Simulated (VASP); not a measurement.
System: SrAl$_{4}$.

```
Sr Al
1.0
     4.45889    0.00000    0.00000
     0.00000    4.45889    0.00000
     0.00000    0.00000   11.25758
Sr Al
2 8
Cartesian
  0.0000 0.0000 0.0000
  2.2294 2.2294 5.6288
  0.0000 2.2294 8.4432
  2.2294 0.0000 2.8144
  0.0000 2.2294 2.8144
  2.2294 0.0000 8.4432
  0.0000 0.0000 4.3202
  2.2294 2.2294 9.9490
  0.0000 0.0000 6.9374
  2.2294 2.2294 1.3086
```

Space group I4/mmm.

These are results of Kohn-Sham DFT of a periodic cell, PBE, VASP PAW PBE potentials, recommended (VASP), not measurements.

**What can the converged valence pseudo-density and electron localisation function tell about the bonding?**

Al–Al (2.69 Å): ρ is about 0.25 e/Å³ halfway; the ELF peaks at about 0.80 between the atoms.
Sr–Al (3.59 Å): ρ is about 0.08 e/Å³ halfway; the ELF peaks at about 0.60 in the valence shell of Al, 1.1 Å from its nucleus, and drops to about 0.05 between the two atoms: no localised pair shows between them.

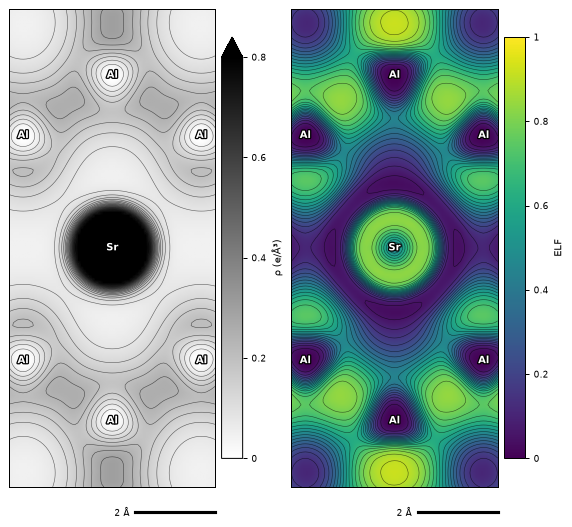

Computed valence pseudo-density and electron localisation function on the (100) plane of the conventional cell, in this order. 

The density is the valence pseudo-density of a PAW calculation; it isn't the true density close to the nuclei.

Cost: the PBE single point behind this (5 atoms in its input) took 5 min on one MPI rank of Intel Xeon 6975P-C (Granite Rapids). The command was `mpirun -np 1 vasp_std > vasp.out`. The host was shared with other jobs.
